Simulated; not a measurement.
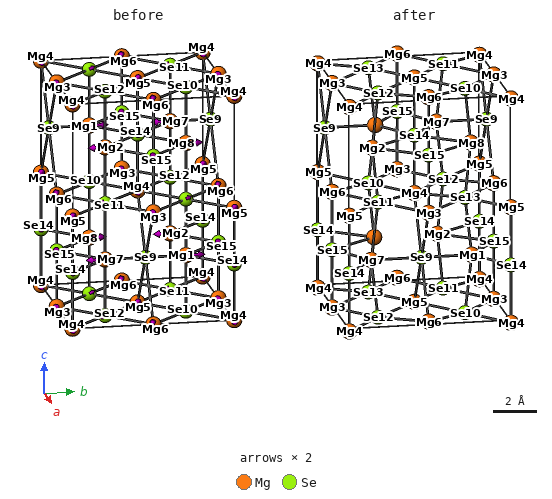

The structure of a defect cell of composition Mg8Se7 (started half-way along a vacancy jump, in the symmetry of that start) before (left) and after (right) a relaxation, at one scale. The purple arrows give the displacements, magnified 2 times.

A ball-and-stick model of the conventional cell (2 times the calculation's cell), seen slightly off an axis. Lengths and directions refer to the drawn axes.

All numbers below come from DFT PBE, scalar-relativistic, plane waves, PAW. Settings: plane-wave cutoff 420 eV; k-point mesh 4 × 4 × 4; occupations gaussian; smearing width 0.05 eV; no spin polarisation; atoms relaxed in a fixed cell; force threshold 0.02 eV/Å; at most 60 steps.

Summarise the run.

Answer. Over 5 accepted moves (6 points after the start) the energy falls by 4.047 eV per cell of the calculation. The largest force component goes from 6.9 to 0.016 eV/Å. 1 step only repeated the SCF at the same geometry. The largest moves, 0.48 Å, are those of Mg1 and Mg7. Mg1 goes along +b. Largest moves by element: Mg 0.48 Å, Se 0.17 Å. The lattice vectors keep their values. Among the contacts that change: Mg1–Se9 1.948 → 2.423 Å, Mg2–Se14 2.754 → 2.965 Å, Mg3–Se9 3.374 → 3.197 Å, Mg1–Se14 2.754 → 2.578 Å. Among the angles between lasting bonds that change: Mg1–Se14–Mg7 90.0° → 69.6°, Se14–Mg7–Se15 90.0° → 110.4°, Mg1–Se14–Mg8 180.0° → 161.7°. Cost: 2.9 min on 4 threads of AMD EPYC (Zen 3), on a shared host, peak memory 1.4 GiB.

Limits of the set-up: the periodic images lie only 7.8 Å apart, so the values are limited by the cell's size.
